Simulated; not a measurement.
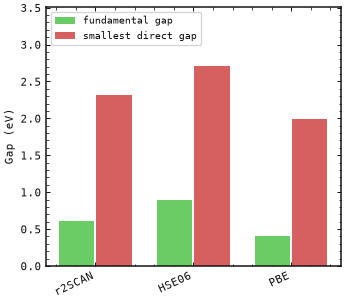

Gaps of SnO, space group Pmmn (No. 59), 4 atoms in the cell, uniaxial (y) strain +5.8%, at several levels of theory on one cell (plane waves and PAW; edges over the mesh and the special points).

Question: How does the gap depend on the level, and does its kind change?

Answer: In rising order: PBE 0.41 eV, r2SCAN 0.60 eV and HSE06 0.89 eV. It is indirect at every level.

Timing: 3 timed runs behind this (inputs of 4 atoms) took 1.7 to 35 s of wall time each, on 4 threads of Intel Xeon Platinum 8375C (Ice Lake). The hosts were shared with other jobs. The program was a development build.
